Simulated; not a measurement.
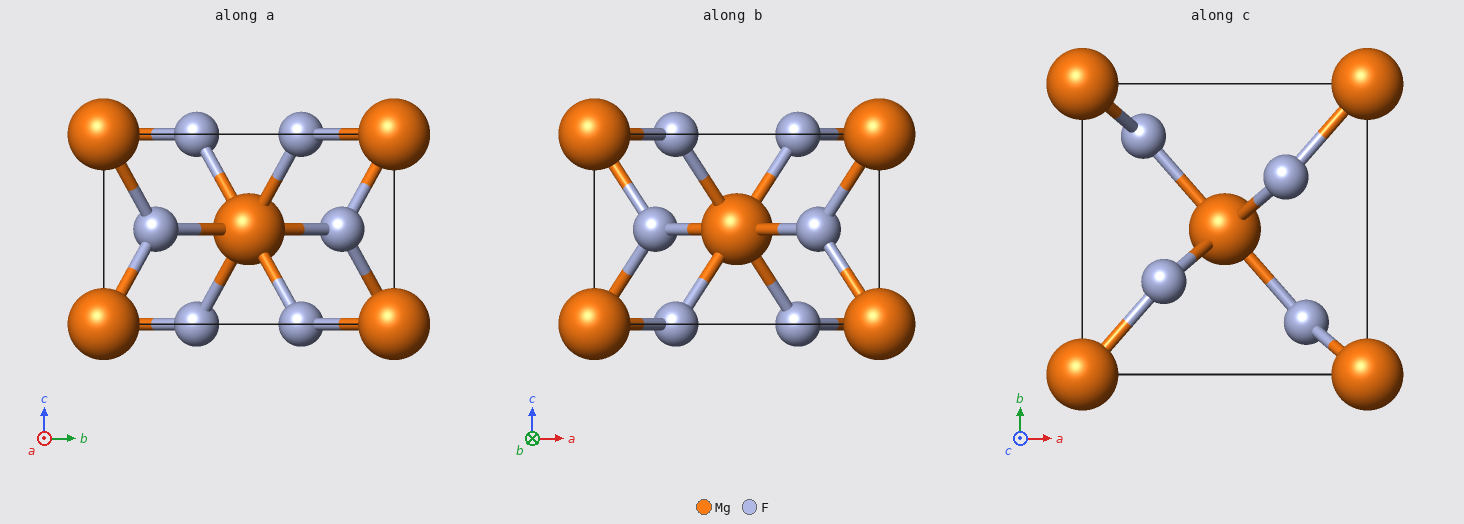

The image is a ball-and-stick drawing of a crystal, viewed along the a axis, along the b axis and along the c axis. Atoms at the boundary of the conventional unit cell (the box) are drawn once for each face, edge or corner they touch.

Edges and angles: a = 4.64 Å, b = 4.73 Å, c = 3.09 Å, α = 90.00°, β = 90.00°, γ = 90.00°.

The composition is MgF₂.

> Which of the 230 space groups is it?

Pnnm (No. 58), with Mg on 2a and F on 4g.

> How many neighbours does F have, and of what kind?

Three Mg at about 2.0 Å.

> Which atoms are bonded to Mg?

Each Mg has six F in a distorted octahedral arrangement at about 2.0 Å.

> In how many dimensions do the bonds extend?

The bonds build a three-dimensional framework.

Its origin is a structure listed in the Materials Project. Earlier steps of the study may have refined or changed the cell and positions. A calculation with the program used it as input.

At this level of theory the cell isn't at rest (stretched, at -5 GPa), so its distances can differ from those at equilibrium, the more so the softer the solid.

Timing: the run behind this (6 atoms in its input) took 52 s of wall time on one thread of Arm Neoverse N1, with a peak memory of 0.56 GiB. The command was `dft run input.yaml --threads 1 --pin off --max-ram 3072MiB --backend cpu --events-out ev --progress --plain --runs-dir out`. The host was shared with other jobs. The program was a development build.
